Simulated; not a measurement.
## Mending a single-point calculation on HfN

System: HfN (2 atoms in the cell).
Method of run A: DFT, PBE, plane waves, PAW, no spin polarisation.

The structure derives from a Materials Project entry. Some settings of this run were made unusual or wrong on purpose. Text and figures count atoms from 1; the logs count them from 0 in places.

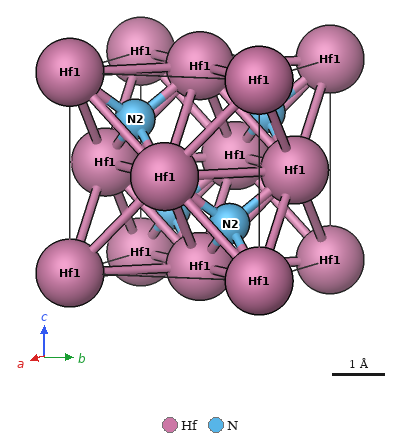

Figure 1. The input geometry (ball-and-stick view of the cell 4 times as large as that of the calculation, set on its symmetry axes, seen slightly off an axis; atoms are numbered from 1 in the order of the input). Near neighbours in the crystal (not all of them lie inside the picture): Hf has 12 Hf at 2.78 Å and 4 N at 1.70 Å; N has 4 Hf at 1.70 Å.

## Input, run A
```yaml
crystal:
  lattice:
    - [0.0, 1.96618155, 1.96618155]
    - [1.96618155, 0.0, 1.96618155]
    - [1.96618155, 1.96618155, 0.0]
  atoms:
    - { symbol: Hf, position: [0.0, 0.0, 0.0] }
    - { symbol: "N", position: [0.75, 0.75, 0.75] }
basis:
  ecutwfc: 420
kpoints:
  mp_grid: { grid: [24, 24, 24] }
hamiltonian:
  xc: pbe
scf:
  occupations: { method: gaussian, width: 0.15 }
  max_iter: 60
output:
  forces: true
  eigenvalues: true
  stress: true
```

Launched with:
```bash
dft run input.yaml --threads 1 --pin off --max-ram 2560MiB --backend cpu --events-out ev --progress --plain --runs-dir out
```

Hardware: 1 thread of Arm Neoverse V2, 24 GiB of memory available, shared host.

## Output, shortened to warnings, some set-up lines, iterations and results (run A)
```
Basis set: ecut = 420 eV, 307 PW (Γ), exchange–correlation on 40×40×40 points (8 copies of the dense FFT grid, shifted against one another)
Symmetry: 24 space group operations
k-points: 413 of 13824 (time reversal used)
Initial density: superposition of atomic densities (neutral atoms: chi_scale 0, normalization atom), corrected by the library's trained network
[...]
SCF iter   1: F=—  HF=-16096.213644 eV  |F-HF|=—  |Δ(HF+E_count)|=         —  Δρ=9.07e-2  dr2=1.20e0  ethr=1.77e-3  ⟨swp⟩=5.1  Hψ=40176  notcnv=0
SCF iter   2: F=—  HF=-16095.937338 eV  |F-HF|=—  |Δ(HF+E_count)|=   2.76e-1  Δρ=3.56e-2  dr2=1.96e-1  ethr=1.77e-3  ⟨swp⟩=2.0  Hψ=13725  notcnv=0  defer=140
SCF iter   3: F=—  HF=-16095.903713 eV  |F-HF|=—  |Δ(HF+E_count)|=   3.36e-2  Δρ=7.27e-3  dr2=4.96e-3  ethr=6.33e-4  ⟨swp⟩=2.0  Hψ=14685  notcnv=0  defer=140
SCF iter   4: F=—  HF=-16095.907955 eV  |F-HF|=—  |Δ(HF+E_count)|=   4.24e-3  Δρ=6.46e-3  dr2=4.08e-3  ethr=1.60e-5  ⟨swp⟩=2.0  Hψ=18999  notcnv=0  defer=144
SCF iter   5: F=—  HF=-16095.905833 eV  |F-HF|=—  |Δ(HF+E_count)|=   2.12e-3  Δρ=1.02e-3  dr2=6.04e-5  ethr=1.32e-5  ⟨swp⟩=2.0  Hψ=14639  notcnv=0  defer=144
SCF iter   6: F=—  HF=-16095.905848 eV  |F-HF|=—  |Δ(HF+E_count)|=   1.48e-5  Δρ=1.80e-4  dr2=1.35e-6  ethr=1.95e-7  ⟨swp⟩=2.0  Hψ=15835  notcnv=0  defer=142
SCF iter   7: F=-16095.905832 eV  HF=-16095.905832 eV  |F-HF|=3.26e-8  |Δ(HF+E_count)|=   1.59e-5  Δρ=2.13e-5  dr2=2.93e-8  ethr=3.23e-10  ⟨swp⟩=9.8  Hψ=53699  notcnv=0
SCF 1 converged in 7 iterations: F = -16095.905832 eV  dr2 = 2.93e-8
SCF converged after 7 iterations
Free energy (F): -16095.905832 eV
Harris-Foulkes:  -16095.905832 eV  (|F-HF|=3.26e-8)
Internal energy: -16095.898524 eV  (E = F + TS)
E sigma→0 (E₀):  -16095.902178 eV
Entropy (-TS):   -0.007307 eV (-3.654 meV/atom)
Fermi energy:    35.740243 eV
--- Per-component energies (eV) ---
  E_band       = 560.656077
  E_kinetic    = 628.510729
  E_local      = -3761.096232  (includes V_loc(G=0)·N_el)
  E_nonlocal   = -1183.014461
  E_hartree    = 1943.333370
  E_xc         = -380.563562
  E_vxc        = -369.390708  (∫ρ·V_xc dr)
  E_paw        = -7076.777015  (= ΣΔE_a)
  E_vpaw       = 1358.981168  (= ΣTr[D̂ρ^β])
  E_aug_tail   = 0.000109  (compensation charges beyond the density's cutoff)
  E_ewald      = -6266.291463
  E_smearing   = -0.007307  (= −TS)
  E_closure    = -0.000000  (closes the sum)
  Σ components = -16095.905832   (vs F -16095.905832, Δ=0.00e0)
--- Forces (eV/Å), atoms counted from 1 ---
  atom   1  Hf    -0.00000000     0.00000000    -0.00000000
  atom   2  N      0.00000000    -0.00000000     0.00000000
  max |Σ_I F_I| component: 4.44e-16 eV/Å
--- Stress (GPa, compression-positive) ---
      466.535056       0.000000      -0.000000
        0.000000     466.535056       0.000000
       -0.000000       0.000000     466.535056
  P = ⅓ Tr σ = 466.5351 GPa (4665.351 kbar)
```

What should be changed in this input?

Answer. The input was spoiled on purpose: a lattice far too small (`crystal.lattice`). The atoms are squeezed together and the pressure is enormous. The program still converged, but the numbers can't be taken as results for the intended system.

A run of the same system that converges differs from this input as follows (lines with − go, lines with + come):
```diff
-    - [0.0, 1.96618155, 1.96618155]
-    - [1.96618155, 0.0, 1.96618155]
-    - [1.96618155, 1.96618155, 0.0]
+    - [0.0, 2.4577269413, 2.4577269413]
+    - [2.4577269413, 0.0, 2.4577269413]
+    - [2.4577269413, 2.4577269413, 0.0]
-  mp_grid: { grid: [24, 24, 24] }
+  mp_grid: { grid: [22, 22, 22] }
-  max_iter: 60
```

## Output, shortened to warnings, some set-up lines, iterations and results (run B)
```
Basis set: ecut = 420 eV, 561 PW (Γ), exchange–correlation on 48×48×48 points (8 copies of the dense FFT grid, shifted against one another)
Symmetry: 24 space group operations
k-points: 328 of 10648 (time reversal used)
Initial density: superposition of atomic densities (neutral atoms: chi_scale 0, normalization atom), corrected by the library's trained network
[...]
SCF iter   1: F=—  HF=-16108.198340 eV  |F-HF|=—  |Δ(HF+E_count)|=         —  Δρ=6.34e-3  dr2=1.19e-2  ethr=1.77e-3  ⟨swp⟩=4.2  Hψ=25221  notcnv=0
SCF iter   2: F=—  HF=-16108.196504 eV  |F-HF|=—  |Δ(HF+E_count)|=   1.84e-3  Δρ=2.16e-3  dr2=1.09e-3  ethr=3.83e-5  ⟨swp⟩=1.6  Hψ=9468  notcnv=0
SCF iter   3: F=—  HF=-16108.196801 eV  |F-HF|=—  |Δ(HF+E_count)|=   2.96e-4  Δρ=1.15e-3  dr2=3.74e-4  ethr=3.53e-6  ⟨swp⟩=2.0  Hψ=7172  notcnv=0
SCF iter   4: F=—  HF=-16108.197010 eV  |F-HF|=—  |Δ(HF+E_count)|=   2.09e-4  Δρ=4.08e-4  dr2=5.31e-5  ethr=1.21e-6  ⟨swp⟩=2.0  Hψ=11534  notcnv=0
SCF iter   5: F=—  HF=-16108.196996 eV  |F-HF|=—  |Δ(HF+E_count)|=   1.43e-5  Δρ=2.21e-4  dr2=1.40e-5  ethr=1.71e-7  ⟨swp⟩=2.1  Hψ=10979  notcnv=0
SCF iter   6: F=—  HF=-16108.196997 eV  |F-HF|=—  |Δ(HF+E_count)|=   1.43e-6  Δρ=6.28e-5  dr2=1.32e-6  ethr=4.52e-8  ⟨swp⟩=2.0  Hψ=9767  notcnv=0
SCF iter   7: F=-16108.196998 eV  HF=-16108.196998 eV  |F-HF|=2.36e-8  |Δ(HF+E_count)|=   3.22e-7  Δρ=1.56e-5  dr2=6.57e-8  ethr=3.23e-10  ⟨swp⟩=4.5  Hψ=29244  notcnv=0
SCF 1 converged in 7 iterations: F = -16108.196998 eV  dr2 = 6.57e-8
SCF converged after 7 iterations
Free energy (F): -16108.196998 eV
Harris-Foulkes:  -16108.196998 eV  (|F-HF|=2.36e-8)
Internal energy: -16108.189768 eV  (E = F + TS)
E sigma→0 (E₀):  -16108.193383 eV
Entropy (-TS):   -0.007230 eV (-3.615 meV/atom)
Fermi energy:    17.803477 eV
--- Per-component energies (eV) ---
  E_band       = 2.612437
  E_kinetic    = 553.302702
  E_local      = -5656.989552  (includes V_loc(G=0)·N_el)
  E_nonlocal   = -1197.994802
  E_hartree    = 2621.505678
  E_xc         = -360.061927
  E_vxc        = -342.521885  (∫ρ·V_xc dr)
  E_paw        = -7054.918799  (= ΣΔE_a)
  E_vpaw       = 1403.815400  (= ΣTr[D̂ρ^β])
  E_aug_tail   = 0.000094  (compensation charges beyond the density's cutoff)
  E_ewald      = -5013.033163
  E_smearing   = -0.007230  (= −TS)
  E_closure    = 0.000000  (closes the sum)
  Σ components = -16108.196998   (vs F -16108.196998, Δ=0.00e0)
--- Forces (eV/Å), atoms counted from 1 ---
  atom   1  Hf    -0.00000000     0.00000000     0.00000000
  atom   2  N      0.00000000    -0.00000000     0.00000000
  max |Σ_I F_I| component: 1.48e-16 eV/Å
--- Stress (GPa, compression-positive) ---
        0.046399       0.000000      -0.000000
        0.000000       0.046399      -0.000000
       -0.000000       0.000000       0.046399
  P = ⅓ Tr σ = 0.0464 GPa (0.464 kbar)
```

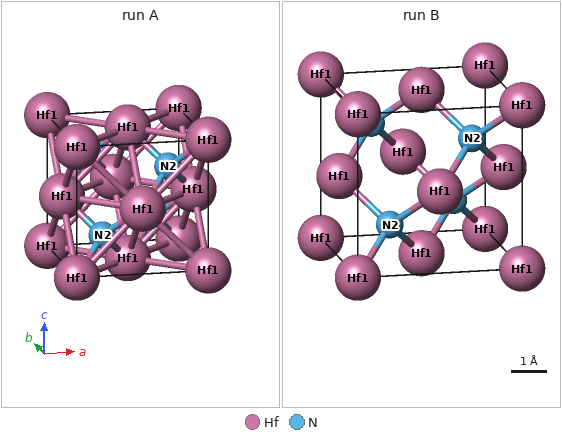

Figure 2. The two input geometries at one scale (ball-and-stick view of the cell 4 times as large as that of the calculation, set on its symmetry axes, seen slightly off an axis). The atoms keep their places relative to the cell (all moves are under 0.005 Å). Cell: a = b = c 3.932 → 4.915 Å (+25.0 %). Volume +95.3 %. Among the contacts that change: Hf1–Hf1 2.781 → 3.476 Å, Hf1–N2 1.703 → 2.128 Å.

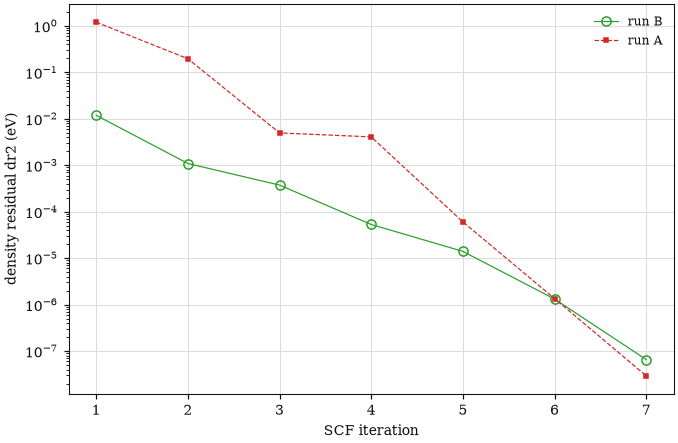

Figure 3. Convergence of the two runs: density residual dr2 against the SCF iteration. Run B takes 7 iterations in all, and run A takes 7.

## The two runs side by side

| quantity | run A | run B |
| --- | --- | --- |
| outcome | converged | converged |
| free energy per atom (eV) | −8047.9529 | −8054.0985 |
| energy per atom, smearing taken to zero (eV) | −8047.9511 | −8054.0967 |
| gap on the mesh (eV) | 0.00 | 0.00 |
| pressure (GPa) | 466.54 | 0.05 |
| volume per atom (Å³) | 7.60 | 14.85 |
| largest force (eV/Å) | 0.000 | 0.000 |
| SCF iterations | 7 | 7 |
| irreducible k-points | 413 | 328 |
| plane waves at Γ | 307 | 561 |
| wall time (shared host) | 11 s | 13 s |

With the same functional and potentials, run B lies 6145.6 meV per atom lower (other lines of the input change too). The pressure goes from 466.54 to 0.05 GPa. The volume per atom goes from 7.60 to 14.85 Å³. The number of SCF iterations is the same. The irreducible k-points go from 413 to 328. The plane waves at Γ go from 307 to 561.

Notes on run B: Spin–orbit coupling is left out, which matters for Hf. The cell holds an odd number of electrons but the run has no spin polarisation, so it comes out as a metal.
